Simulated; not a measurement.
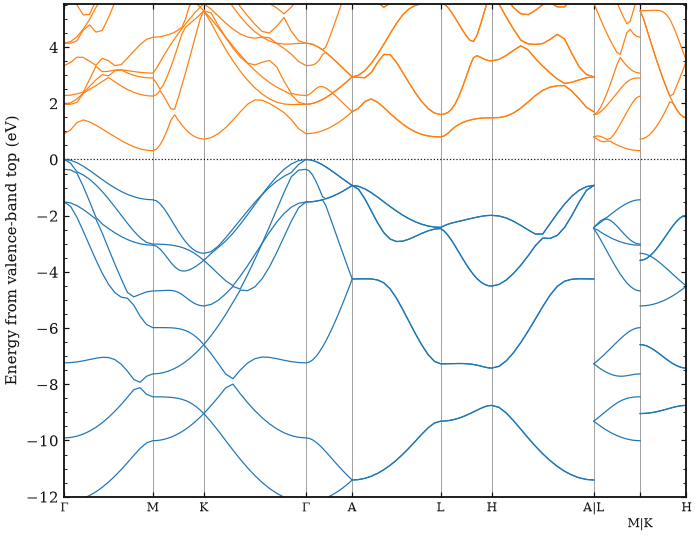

Band structure. Energies are counted from the top of the valence band.

Which system does the plot belong to?
A. CuO, space group C2/c (No. 15), 4 atoms in the primitive cell (a = 2.90 Å, b = 2.90 Å, c = 5.13 Å, α = 97.69°, β = 97.69°, γ = 72.31°); BPBE
B. wurtzite MgSe, space group P6_3mc, 4 atoms in the cell (a = 4.221 Å, c = 6.817 Å (hexagonal axes)); PBE0
C. hexagonal-diamond (lonsdaleite-type) Si, space group P6_3/mmc (No. 194), 4 atoms in the cell (a = 3.831 Å, c = 6.333 Å (hexagonal axes)); LDA

Answer. C. The material is gapped. The gap along this path is 0.31 eV and indirect, from the valence-band top at Γ to the conduction-band bottom at M; the smallest direct gap is 0.92 eV, at Γ. Two bands meet at the valence-band top at Γ: it is doubly degenerate (spin aside). The top valence band spans 3.4 eV and the lowest conduction band 2.3 eV. A hexagonal (primitive) lattice: the path Γ–M–K–Γ–A–L–H–A|L–M|K–H runs through the special points of its Brillouin zone.

Computed with an electronic-structure code: LDA, built-in PAW, no spin polarisation, no spin-orbit coupling, 8×8×4 k mesh, 420 eV cutoff.

The PAW data sets were made with another functional. LDA, GGA and most meta-GGA functionals understate gaps. This isn't the form of Si at room conditions, which is diamond.

Wall times with 4 atoms in the input: LDA band structure, 4.6 s on one thread of Intel Xeon at 2.3 GHz; BPBE band structure, 23 s on 2 threads of Intel Xeon at 2.5 GHz (Skylake/Cascade Lake); PBE0 band structure, 79 s on one NVIDIA H100 GPU, with 2 threads of AMD EPYC 7R13 (Zen 3). The times give a sense of scale, and aren't a controlled comparison. The hosts were shared with other jobs. The program was a development build.
